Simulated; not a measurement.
A series of calculations on CdTe and related structures

Part 1: Relaxation

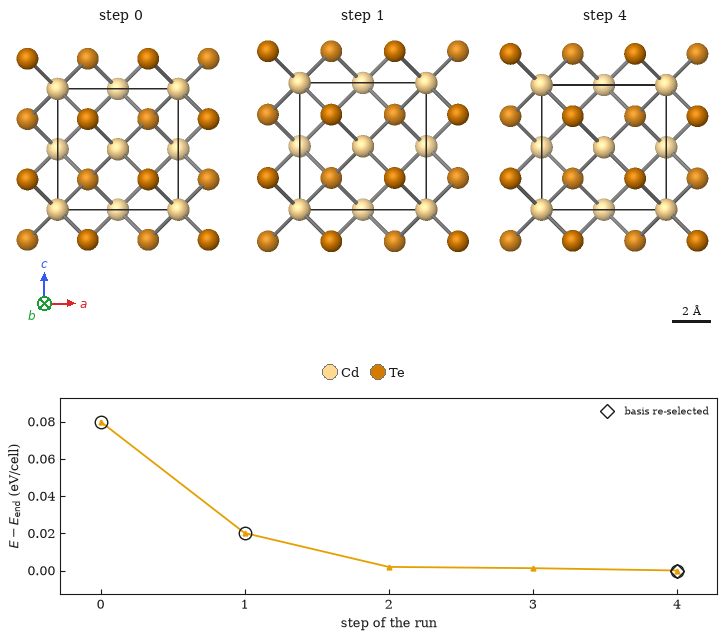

Frames of a relaxation of solid CdTe (set up in F-43m), marked on the history of the run. A ball-and-stick model of the conventional cell (4 times the calculation's cell), seen along the b axis. Lengths and directions refer to the drawn axes.

Theory: DFT PBE, scalar-relativistic, plane waves, PAW. (plane-wave cutoff 420 eV; k-point mesh 8 × 8 × 8; occupations gaussian; smearing width 0.02 eV; no spin polarisation; cell and atoms relaxed; force threshold 0.005 eV/Å; at most 80 steps)

> Describe the path.

The energy falls by 80.0 meV per cell of the calculation in 3 accepted moves (4 points after the start). All forces vanish by symmetry, so only the cell relaxes. The pressure goes from 4.24 to 0.01 GPa. The SCF was repeated once at an unchanged geometry on a basis and grid sized afresh for the cell, which shifted the energy by 1.2 meV per cell of the calculation at most. The atoms keep their places relative to the cell (all moves are under 0.005 Å). Cell: a = b = c 6.410 → 6.617 Å (+3.2 %). Volume +10.0 %. Near-neighbour distances that change, for instance: Cd–Te 2.776 → 2.865 Å. The space group stays F-43m (No. 216). Energy changes below include the shifts from bases selected anew. From step 0 to 1: volume +15.6 %, energy −59.9 meV per cell of the calculation. From step 1 to 4: volume −4.9 %, energy −20.1 meV per cell of the calculation.

```
step  E − E(0), meV/atom  pressure, GPa  volume, Å³/atom                      note
   0                0.00           4.24           32.922                          
   1              -29.93          -1.53           38.070                          
   2              -39.04          -0.29           36.555                          
   3              -39.38           0.03           36.222                          
   4              -40.00           0.01           36.222  same geometry, new basis
```

Part 2: Relaxation

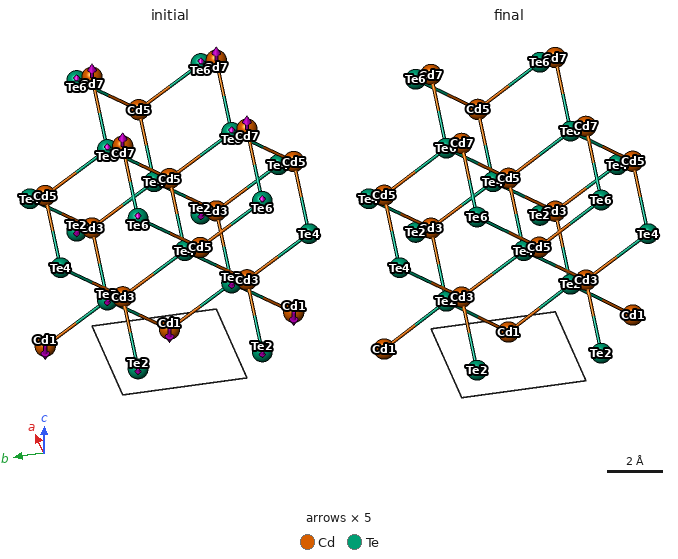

The structure of a slab of composition Cd4Te3 (cut from the F-43m phase) before (left) and after (right) a relaxation, at one scale. The purple arrows give the displacements, magnified 5 times.

A ball-and-stick model of the cell of the calculation, outlined in the plane, without the vacuum, seen from a free direction.

Case: (1 0 0) slab, atoms relaxed. The slab is the (1 0 0) face of CdTe.

Method: DFT PBE, scalar-relativistic, plane waves, PAW. (plane-wave cutoff 420 eV; k-point mesh 8 × 8 × 1; occupations gaussian; smearing width 0.05 eV; no spin polarisation; dipole correction; atoms relaxed in a fixed cell; force threshold 0.02 eV/Å; at most 60 steps)

Summarise the run.

Answer. The largest moves, 0.12 Å, are those of Cd1 and Cd7. Cd7 goes along the normal (+c). By element the largest moves are Cd 0.12 Å, Te 0.05 Å. The lattice vectors keep their values. Near-neighbour distances that change, for instance: Cd1–Te2 2.865 → 2.905 Å, Cd5–Te6 2.865 → 2.890 Å, Cd3–Te4 2.865 → 2.872 Å. Among the angles between lasting bonds that change: Cd7–Te6–Cd7 109.5° → 107.3°, Te6–Cd7–Te6 109.5° → 107.3°. The energy falls by 19.9 meV per cell of the calculation in 3 geometry steps. The largest force component goes from 0.19 to 0.0013 eV/Å.

Part 3: A change

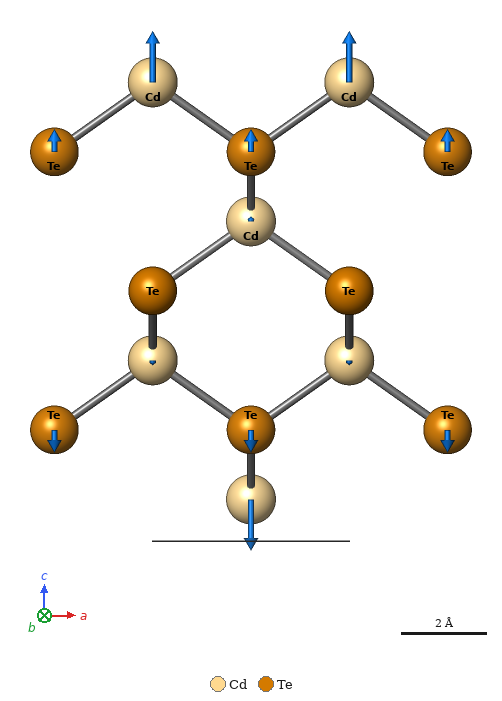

A (1 0 0) slab of CdTe as cut from the relaxed bulk. The blue arrows show how the atoms are displaced, magnified 10 times. The picture is a ball-and-stick view of the cell of the calculation, outlined in the plane, without the vacuum, seen along the b axis.

Computed with an electronic-structure code, DFT PBE, scalar-relativistic, plane waves, PAW. Set-up: plane-wave cutoff 420 eV; occupations gaussian; no spin polarisation. The k-mesh is chosen for each cell (10×10×10, 8×8×1). Smearing widths differ between the runs.

Describe the change and its computed effect.

The atoms of the slab are relaxed at the bulk's in-plane cell. The slab isn't stoichiometric; relaxing it gains 0.007 J/m². The top spacing, between the Cd and Te planes, goes from 1.65 to 1.72 Å (+4.1 %), the bottom one (Cd to Te) from 1.65 to 1.72 Å (+4.1 %). The work function of the top face goes from 3.98 to 4.02 eV. The cell doesn't change. The largest moves relative to the structure's centre, 0.12 Å, are those of Cd atoms. Largest moves by element: Cd 0.12 Å, Te 0.05 Å. Among the bonded contacts that change: Cd–Te 2.865 → 2.872 to 2.905 Å.

Wall-clock times, where recorded: PBE cell relaxation (2 atoms), 44 s on one thread of Arm Neoverse N1; PBE single point (7 atoms), 87 s on one thread of virtual AMD Turin (Zen 5); PBE relaxation (7 atoms), 5.6 min on one thread of virtual AMD Turin (Zen 5). Launch command of the longest: `dft run input.yaml --threads 1 --pin off --max-ram 2560MiB --backend cpu --events-out ev --progress --plain --runs-dir out`. This isn't a like-for-like benchmark. The hosts were shared, so the times are rough. The program was a development build.
